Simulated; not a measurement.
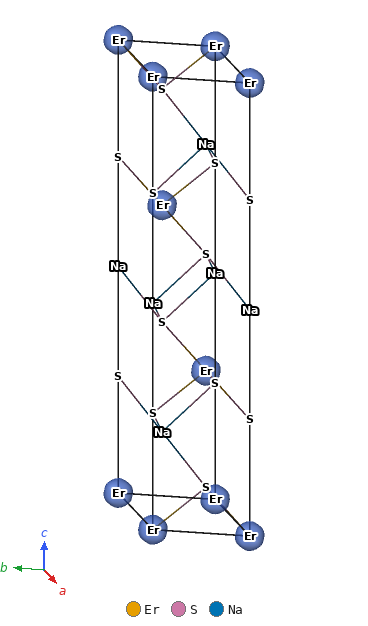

*NaErS$_{2}$. Isosurface of the spin density (up minus down) at +1 e/Å³ (blue), seen at an oblique angle. Sticks mark near contacts.*

Space group R-3m; the SCF solution may not be the lowest one; spin-polarised.

Computed with Kohn-Sham DFT of a periodic cell, HSEsol, built-in PAW.

Which atoms carry the moments, and with what signs?

The largest spin moments sit on Er: +3.0 μB (×3) in one cell of 12 atoms: parallel main moments, as the calculation's own cell holds one site of this kind. The cell of the calculation (4 atoms) carries 3.0 μB of net spin moment.

Run time: the HSEsol band structure behind this (4 atoms in its input) took 6.1 min on 2 threads of AMD EPYC 9R45 (Zen 5), with a peak memory of 1.6 GiB. The host was shared, and the program was a development build.
